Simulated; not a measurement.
# Single-point calculation, with input and output: Si16O32F (part 1 of 2)

The run: single-point calculation of Si16O32F (defect cell, 49 atoms in the cell). Method and program: DFT PBE, scalar-relativistic, plane waves, PAW, spin-polarised.

The structure derives from an entry of the Crystallography Open Database. Figures and captions count atoms from 1; the log counts them from 0 in places.

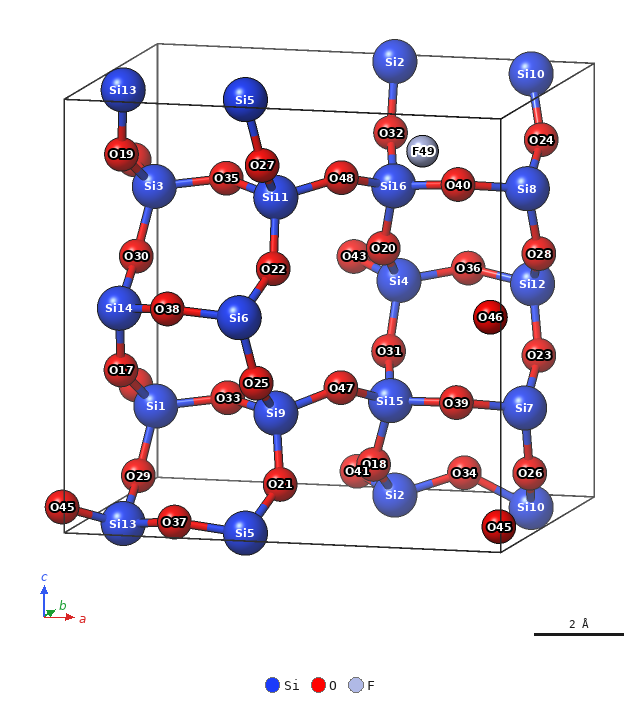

The structure (ball-and-stick view of the cell of the calculation, seen slightly off an axis; atoms are numbered from 1 in the order of the input). An atom can appear more than once, as a periodic image.

Summary:

```tsv
quantity	value
outcome	converged
electrons treated	263
free energy	−29190.2350 eV
Fermi energy	0.393 eV
gap on the k-point mesh	0.73 eV
net moment of the cell	1.00 μB
integrated absolute moment	1.10 μB
largest force (length of the vector)	0.042 eV/Å
hardware	4 threads of Arm Neoverse N1, 98 GiB of memory available, shared host
wall time	27 s (CPU time 99 s)
peak memory	2.2 GiB
```

Notes:

Notes on the run: no lower state was ruled out. The mesh needn't hold the band edges, so the true gap of this method can differ. The k-point mesh may be coarse for a cell of this size, so the results may not be converged.

Input file:
```yaml
crystal:
  lattice:
    - [10.217, 0.0, 0.0]
    - [0.0, 7.9579, 0.0]
    - [0.0, 0.0, 9.913]
  atoms:
    - { symbol: Si, position: [0.1239409007, 0.4027299446, 0.2463713141] }
    - { symbol: Si, position: [0.5846171448, 0.8076191332, 0.0100162633] }
    - { symbol: Si, position: [0.1233004891, 0.3898600173, 0.7546636305] }
    - { symbol: Si, position: [0.5899936744, 0.8265692202, 0.5028120269] }
    - { symbol: Si, position: [0.3915696045, 0.110238075, 0.0029593345] }
    - { symbol: Si, position: [0.3784506658, 0.1052614445, 0.4999882062] }
    - { symbol: Si, position: [0.9085259896, 0.6826229025, 0.241568833] }
    - { symbol: Si, position: [0.9165479476, 0.6732971402, 0.7489667273] }
    - { symbol: Si, position: [0.4151219671, 0.325672895, 0.2531223486] }
    - { symbol: Si, position: [0.8684842611, 0.9397128899, -0.0225056671] }
    - { symbol: Si, position: [0.4154169653, 0.3237295826, 0.7510658261] }
    - { symbol: Si, position: [0.8816548739, 0.8929549533, 0.4997096597] }
    - { symbol: Si, position: [0.0987172727, 0.1712136082, 0.0041463373] }
    - { symbol: Si, position: [0.0884186018, 0.1785809744, 0.4992799644] }
    - { symbol: Si, position: [0.6188827835, 0.599869482, 0.2561086495] }
    - { symbol: Si, position: [0.6256168566, 0.6035984437, 0.7513566586] }
    - { symbol: O, position: [0.0760838787, 0.2532278675, 0.3468595584] }
    - { symbol: O, position: [0.5717384153, 0.6398091426, 0.1017474689], spin: 0.02 }
    - { symbol: O, position: [0.0824167383, 0.228954399, 0.8475501526] }
    - { symbol: O, position: [0.5894608431, 0.6609438297, 0.5986891471] }
    - { symbol: O, position: [0.4374537142, 0.2673984928, 0.097324776] }
    - { symbol: O, position: [0.4224976993, 0.2626665319, 0.5947337539] }
    - { symbol: O, position: [0.9067583928, 0.8429491734, 0.3423152304] }
    - { symbol: O, position: [0.9125855949, 0.8409061588, 0.840357784] }
    - { symbol: O, position: [0.4065365338, 0.1558379584, 0.3437275468] }
    - { symbol: O, position: [0.9062880145, 0.7472033652, 0.0828956499], spin: 0.38 }
    - { symbol: O, position: [0.4198447861, 0.1568482964, 0.8463216608] }
    - { symbol: O, position: [0.9298636891, 0.7347376403, 0.5919704543] }
    - { symbol: O, position: [0.0965500617, 0.3436315496, 0.0924988201] }
    - { symbol: O, position: [0.092338141, 0.3405915989, 0.5988754557] }
    - { symbol: O, position: [0.5800135781, 0.7619751783, 0.3473821357] }
    - { symbol: O, position: [0.5853016172, 0.7581987918, 0.8521414544] }
    - { symbol: O, position: [0.2807377655, 0.4374764071, 0.2683389739] }
    - { symbol: O, position: [0.7249169683, 0.8955989597, 0.0566687231], spin: 0.26 }
    - { symbol: O, position: [0.2796449771, 0.4288636968, 0.7756728034] }
    - { symbol: O, position: [0.7259127487, 0.9316494889, 0.5241390003] }
    - { symbol: O, position: [0.237138735, 0.072550486, 0.0264525898] }
    - { symbol: O, position: [0.2222008171, 0.06694575, 0.5178583628] }
    - { symbol: O, position: [0.7770438026, 0.5671080883, 0.2630152116], spin: 0.02 }
    - { symbol: O, position: [0.7812803756, 0.56439785, 0.766500008] }
    - { symbol: O, position: [0.4696144158, -0.0604517416, 0.0427987004], spin: 0.02 }
    - { symbol: O, position: [0.0411644497, 0.5754571834, 0.2695013314], spin: 0.03 }
    - { symbol: O, position: [0.4627103337, -0.0603656684, 0.5379976035] }
    - { symbol: O, position: [0.0411272911, 0.557973243, 0.7908951956] }
    - { symbol: O, position: [-0.0137701796, 0.0428925984, 0.0535603474], spin: 0.02 }
    - { symbol: O, position: [-0.0374146638, 0.0627995566, 0.5329234063] }
    - { symbol: O, position: [0.5410280487, 0.4331896446, 0.3039249839] }
    - { symbol: O, position: [0.5413103932, 0.4381029593, 0.7877054838] }
    - { symbol: F, position: [0.7987660812, 0.1025474935, 0.9033403505], spin: 0.03 }
magnetization:
  spin_polarized: true
basis:
  ecutwfc: 420
  fft_grid_basis: typed
kpoints:
  mp_grid: { grid: [1, 2, 1] }
hamiltonian:
  xc: pbe
  pseudopotentials: { kind: paw }
scf:
  occupations: { method: gaussian, width: 0.05 }
  n_extra_bands: 18
output:
  forces: true
  stress: false
  eigenvalues: true
  bader: false
  write_density: false
  volumetric_format: npy
  populations: true
  band_densities:
    - { e_range: [-0.97, -0.36] }
    - { e_range: [0.36, 0.97] }
    - { e_range: [0.34, 0.4] }
  dos:
    e_range: [-30, 8]
    de: 0.02
    method: { smearing: { sigma: 0.03, scheme: gaussian } }
    projected: { site_lists: { F: [F], O: [O], Si: [Si] } }
checkpoint:
  read: start.run
  write: ck
  compress: false
  write_wavefunctions: false
  write_every: 100000
```

Run as:
```bash
dft run input.yaml --threads 4 --pin off --max-ram 10240MiB --backend cpu --events-out ev --progress --plain --runs-dir out
```

What the program printed:
```
Warning: the band count 150 (scf.n_extra_bands) hosts the net moment |M| = 0.7800 μB (N_el = 263) but caps the reachable moment at 2·n_bands − N_el = 37.0000 μB, below the 181 bands that the automatic rule leaves for it — a moment growing past the seed, or the majority channel's smearing tail, pins there with fewer empty majority states than that count leaves; raise or omit scf.n_extra_bands unless the cap is intended
Warning: checkpoint.read: spin seed differs: saved 0f9e2cf5d6c3…, current b316b7cb2193…; the loaded state replaces the seed-built initial guess (but the starting_ns of a DFT+U solve that opens without the state's occupation matrices), so the run may converge into the producing seed's basin, or, where the symmetry group that follows from this deck's starting moments and starting_ns does not hold the saved magnetisation, lose that magnetisation at its first build. Where atoms have moved since the state was saved, this difference can also decide whether moments are moved with them. A self-consistent run of this deck without the state starts from its starting moments and, under a DFT+U term, its starting_ns
scf.n_extra_bands = 18 over 132 filled bands (N_el = 263.0): the run solves 150 bands
Engine: dft, aarch64-unknown-linux-gnu
Pseudopotentials: kind: paw
Pseudopotential: Si, paw, valence charge 4, recommended cutoff 420 eV (normal), Si.paw
Pseudopotential: O, paw, valence charge 6, recommended cutoff 420 eV (normal), O.paw
Pseudopotential: F, paw, valence charge 7, recommended cutoff 420 eV (normal), F.paw
Functional definition: PBE
  parameter kappa = 0.804
  parameter beta = 0.06672455060314922
  exchange = pbe_x(kappa = kappa, mu = beta*pi^2/3)
  correlation = pbe_c(beta = beta)
Crystal: 49 atoms, lattice volume = 805.985 Å³
Basis set: ecut = 420 eV, 15793 PW (Γ), exchange–correlation on 144×108×144 points (8 copies of the dense FFT grid, shifted against one another)
Bands: 150, of which v1, the nominal top of the filled ones, is band 132 counted from 1 (131 counted from 0)
Symmetry: 1 space group operations
Space group: P1 (ITA 1), of the structure as read, at distance tolerance 9.3e-5 Å
Magnetic group: BNS 1.1 (UNI 1), of the structure as read, at distance tolerance 9.3e-5 Å
k-points: 2
Non-local potential: Si, projectors of the file, l = 0: 2, l = 1: 2, l = 2: 2
Non-local potential: O, projectors of the file, l = 0: 2, l = 1: 2, l = 2: 1
Non-local potential: F, projectors of the file, l = 0: 2, l = 1: 2, l = 2: 1
PAW form: soft (Blöchl's): semilocal exchange-correlation on the pseudo side does not see the compensation charge
PAW one-centre angular grid: Si, 110 points (default); XC on 64 Gauss nodes
PAW one-centre angular grid: O, 110 points (default); XC on 64 Gauss nodes
PAW one-centre angular grid: F, 110 points (default); XC on 64 Gauss nodes
Initial density: read from a saved state, or passed on in memory by an earlier SCF of this step, an earlier step, the calling program or the single point that the run made first
Stability of the state it starts from, as read at its close in the collinear treatment: not read negative (Ritz values of 1 − χ₀K, real part plus size of imaginary part, from 0.80 to 0.80, by its mixing steps under no symmetry); its run was given moments
Starting moments: Σ|m| = 0.78 μB on 8 of 49 sites; this step starts from the density that it was given
Initial wavefunctions: pseudopotential atomic-orbital guess
Functional: x = pbe(κ = 0.804, μ = 0.2195149727645171), c = pbe(β = 0.06672455060314922)
iter 1 solved again at ethr=1.67e-7 eV; its pass at ethr=3.10e-3 eV (dr2=4.40e-4 eV) is discarded
SCF iter   1: F=—  HF=-29190.234279 eV  |F-HF|=—  |Δ(HF+E_count)|=         —  Δρ=6.46e-7 (↑6.46e-7 ↓5.79e-7)  dr2=1.09e-8  dr2_m=3.98e-10  M=1.000 μB ∫|m|=1.096 μB  β_m=0.30  ethr=1.67e-7  ⟨swp⟩=4.5  Hψ=5521  notcnv=0
eigensolver tolerance schedule: the retry pair's looser diagonalisation over-reported the residual by 40301.51 of it (diagonalisation noise at an unbounded share of the residual, at the tolerance the schedule requests for it); recorded, not acted on — ethr = c·dr2/N_el stays at c = 1.0e-1
preconditioner: auto → Resta (q_TF=auto, 2.264 Å⁻¹)  ε∞=3.0  [insulator: Δε(μ)=0.733 eV  Ē_g=15.036 eV  σ=0.050 eV  W_gap=1.00  n_scr=156 (ndim 8)  ℏωp=21.2 eV  f_vac=0.305  D(μ)=0.00/eV (n_scr^D=0)  ε∞_Penn≈3.0]
spin=Collinear: Resta preconditioning applied to the charge; magnetization (m = ρ↑ − ρ↓) channel mixes plain (no charge-response kernel on spin).
SCF iter   2: F=—  HF=-29190.235031 eV  |F-HF|=—  |Δ(HF+E_count)|=   7.52e-4  Δρ=3.66e-7 (↑3.66e-7 ↓3.30e-7)  dr2=5.28e-9  dr2_m=2.11e-10  M=1.000 μB ∫|m|=1.096 μB  β_m=0.42  ethr=4.15e-12  ⟨swp⟩=12.8  Hψ=2998  notcnv=0
SCF iter   3: F=-29190.235031 eV  HF=-29190.235031 eV  |F-HF|=6.18e-9  |Δ(HF+E_count)|=   4.15e-9  Δρ=2.42e-7 (↑2.42e-7 ↓2.14e-7)  dr2=2.77e-9  dr2_m=7.63e-11  M=1.000 μB ∫|m|=1.096 μB  ethr=2.01e-12  ⟨swp⟩=1.0  Hψ=1216  notcnv=0
SCF 1 converged in 3 iterations: F = -29190.235031 eV  dr2 = 2.77e-9
  greatest PAW one-centre occupation: 0.932 electrons in one spin orbital (limit 2), on the F atom at site 48 (counted from 0), in its partial waves of l = 0
SCF converged after 3 iterations
Magnetization: 1.0000 μB (132.0000 up, 131.0000 down)
Absolute magnetization: 1.0968 μB (∫|ρ↑−ρ↓|, with the PAW one-centre terms)
Spin contamination: 0.0026 ħ² per cell (⟨S²⟩ above its minimum at these occupations)
Per-site moments (μB) at R_I (Å): [(-2.519849646828195e-5, 0.6684733530634727), (-0.0007277424375322472, 0.66365561315067), (-8.915708612766789e-6, 0.66815448130276), (-3.4073989054975013e-6, 0.6679962897721241), (-9.574224673006423e-6, 0.6692254780640273), (-1.7270604594224947e-6, 0.6677309515377383), (-0.0016919284386550327, 0.6683958555540201), (2.598465215248969e-6, 0.6653237822047605), (3.250394822172858e-6, 0.6702920101077543), (-0.0026248231734884234, 0.6739480217593139), (-5.934407368767591e-6, 0.6670242059113851), (-7.198566694386577e-5, 0.6675560539725933), (-9.224700600358012e-6, 0.6655937980880071), (-2.060325400636401e-6, 0.6668007283647926), (-0.00019772498444017928, 0.6672818059942637), (1.0806309139428647e-5, 0.6659357560075122), (0.0023655666081447576, 0.6710972919236032), (0.01653018088201737, 0.6686485090806837), (9.176671625899984e-5, 0.6713272033720262), (2.292003432708194e-5, 0.6696075226546638), (0.0008392117885210874, 0.6717993222420524), (3.094229411311521e-5, 0.6706134564244133), (0.002571233446966414, 0.6683958555540201), (0.002966769569676106, 0.6653237822047605), (0.0001445892525665767, 0.6703644494782555), (0.38257411227944976, 0.6826522023161035), (0.00047962321527764693, 0.6692254780640273), (0.0002430421523542158, 0.6733157706822848), (0.001720498739473669, 0.6684733530634727), (4.746660308323478e-5, 0.6700488275726166), (0.00023553618590390891, 0.6702986494495522), (0.0002715754948269951, 0.6656458413264054), (0.0007721537510351645, 0.6765832900266552), (0.2632354927256552, 0.6851503156732099), (9.094026553788693e-5, 0.6757644162063748), (0.0001970800681237615, 0.6743338664233093), (0.0029759095162254323, 0.6694332511570511), (0.0002661493530959027, 0.6743915307719103), (0.020794875830311425, 0.6757817099567767), (0.0001536070424880075, 0.6714085511238167), (0.024176909237425735, 0.66365561315067), (0.02723043202761253, 0.6702890957096712), (2.5643636529176222e-5, 0.6677309515377383), (0.00024518677477466765, 0.66815448130276), (0.016920035378018665, 0.6655937980880071), (0.00020289747906612388, 0.6668007283647926), (0.001990761452852384, 0.6672818059942637), (0.00013992945266647663, 0.6659357560075122), (0.03367604857061796, 0.6811741271075482)]
Free energy (F): -29190.235031 eV
Harris-Foulkes:  -29190.235031 eV  (|F-HF|=6.18e-9)
Internal energy: -29190.235031 eV  (E = F + TS)
E sigma→0 (E₀):  -29190.235031 eV
Fermi energy:    0.393395 eV
--- Per-component energies (eV) ---
  E_band       = -1785.924181
  E_kinetic    = 6626.378609
  E_local      = -22700.004450  (includes V_loc(G=0)·N_el)
  E_nonlocal   = 1991.842565
  E_hartree    = 8735.453018
  E_xc         = -3343.040026
  E_vxc        = -3889.214883  (∫ρ·V_xc dr)
  E_paw        = -13495.314744  (= ΣΔE_a)
  E_vpaw       = -1285.913085  (= ΣTr[D̂ρ^β])
  E_aug_tail   = 0.084451  (compensation charges beyond the density's cutoff)
  E_ewald      = -7005.634454
  E_smearing   = -0.000000  (= −TS)
  E_closure    = -0.000000  (closes the sum)
  Σ components = -29190.235031   (vs F -29190.235031, Δ=0.00e0)
```
